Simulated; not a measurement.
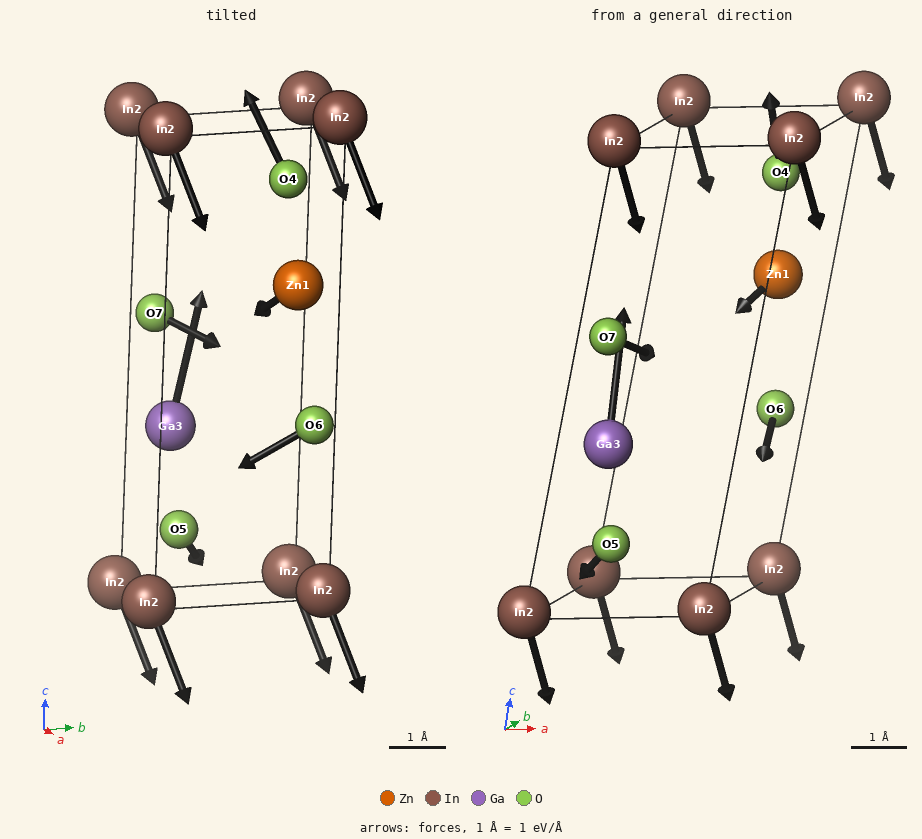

The crystal in a spheres-only representation, seen slightly off an axis and from a general direction. One cell (the run's own, in a reduced setting) is outlined, and atoms on its boundary appear in each equivalent place. The arrows are the computed forces on the atoms.

System: ZnInGaO4. Level of theory and settings: unnamed code, DFT LDA, scalar-relativistic, plane waves, PAW, an energy cutoff of 420 eV, k-points about 0.18 Å⁻¹ apart, Gaussian smearing of 0.05 eV, no spin polarisation.

> Would an optimiser stop at this geometry?

No. The atoms still feel forces of up to about 2.1 eV/Å, far above a usual threshold of 0.01 to 0.03 eV/Å.

> Which atom is furthest from force balance?

Ga3, about 2.1 eV/Å.

> What is the mean force per element?

Mean magnitudes: about Zn 0.84 eV/Å, In 1.6 eV/Å, Ga 2.1 eV/Å, O 1.2 eV/Å.

The initial geometry was a structure listed in the Materials Project. The cell was then strained or its atoms displaced on purpose. A calculation with the program used it as input.

Timing: the LDA single point behind this (7 atoms in its input) took 4.8 min on 2 threads of Intel Xeon at 2.5 GHz (Skylake/Cascade Lake), with a peak memory of 2 GiB. The host was shared, and the program was a development build.
